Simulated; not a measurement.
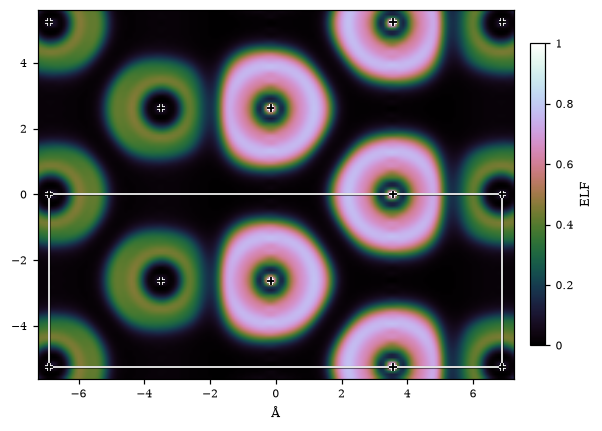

The electron localisation function on a plane through atoms (crosses mark nuclei in the plane).

Computed with DFT PBE, spin-orbit coupling, plane waves, PAW.

Candidates:
A. TlI, a = 4.82 Å, b = 13.78 Å, c = 5.25 Å, α = 90.00°, β = 90.00°, γ = 90.00°. Space group Cmcm; started from the TlI prototype; changed on purpose from its base cell (volume × 1.040).
B. TiSe$_{2}$, a = 6.14 Å, b = 3.54 Å, c = 6.67 Å, α = 90.00°, β = 90.00°, γ = 90.00°. Space group Cm; started from the CdI2 prototype; changed on purpose from its base cell (atom 1 (Ti) moved 0.02 A along y).
C. LaB$_{2}$Rh$_{3}$, a = 3.17 Å, b = 5.49 Å, c = 9.51 Å, α = 90.00°, β = 90.00°, γ = 90.00°. Space group Amm2; started from the LaB2Rh3 prototype; changed on purpose from its base cell (atom 1 (La) moved 0.2 A along y); not relaxed (largest force 1.2 eV/Å).

### Which candidate gave the map?

Candidate A: TlI on the (100) plane of the conventional cell, which holds Tl and I. Tl–I (3.33 Å): the ELF peaks at about 0.75 in the valence shell of I, 1.2 Å from its nucleus, and drops to about 0.15 between the two atoms.

Wall time of the runs: PBE single point with spin-orbit coupling (2 runs, 3 to 6 atoms), 43 s to 2 min each; PBE fixed-volume relaxation with spin-orbit coupling (4 atoms), 87 s. They ran on 4 threads of various AMD EPYC and Intel Xeon processors. The times give a sense of scale, and aren't a controlled comparison. The hosts were shared with other jobs. The program was a development build.
